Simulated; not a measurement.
System: EuAsPt, space group I4_1md (No. 109).

The given structure:
```yaml
crystal:
  lattice:
    - [-2.15606, 2.15606, 7.49853]
    - [2.15606, -2.15606, 7.49853]
    - [2.15606, 2.15606, -7.49853]
  atoms:
    - { symbol: As, position: [0.08175, 0.08175, 0.00000] }
    - { symbol: As, position: [0.83175, 0.33175, 0.50000] }
    - { symbol: Eu, position: [0.49992, 0.49992, 0.00000] }
    - { symbol: Eu, position: [0.24992, 0.74992, 0.50000] }
    - { symbol: Pt, position: [0.66541, 0.16541, 0.50000] }
    - { symbol: Pt, position: [0.91541, 0.91541, 0.00000] }
```

Method: plane-wave density functional theory, PAW datasets, Gaussian smearing 0.05 eV: magnetic starts at the geometry given; energies counted from the first row's state on a like mesh; signs (u up, d down) over the magnetic atoms in order. Level: PBE+U, collinear spin. Hubbard U_eff: Eu 6 eV.

PAW set soft_2; wave cutoff 420 eV; k mesh of first row 8×8×8.

Key: 1 = ferromagnetic (signs uu); 2 = no spin polarisation; 3 = antiferromagnetic in the cell (signs ud).

Predict the energy relative to the first start of each magnetic start.

Among these starts the lowest are no. 3 and no. 1, which are equal within what the calculation resolves; no. 2 is 2687 meV/atom higher.

| magnetic start | energy relative to the first start (meV/atom) | largest moment (μB) | pressure (GPa) |
| --- | --- | --- | --- |
| no. 1 | 0 | 6.909 | 0.00 |
| no. 2 | 2687 | 0.000 | −5.64 |
| no. 3 | 0 | 6.913 | 0.01 |

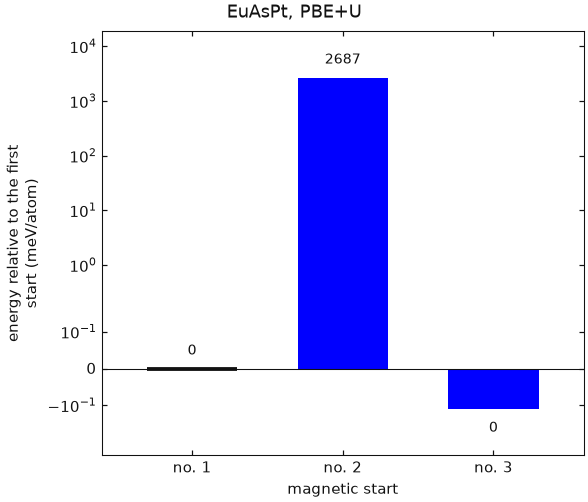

The energy axis is linear near zero and logarithmic beyond.

Wall times with 6 atoms in the input, where recorded: PBE+U single point (2 runs), 70 to 74 s each; PBE+U fixed-volume relaxation, 2 min. They ran on 4 threads of Arm Neoverse V2. Launch command: `dft run input.yaml --threads 4 --pin off --max-ram 7168MiB --backend cpu --events-out ev --progress --plain --runs-dir out`. Each time covers all that its run computed. The hosts were shared with other jobs. The program was a development build.
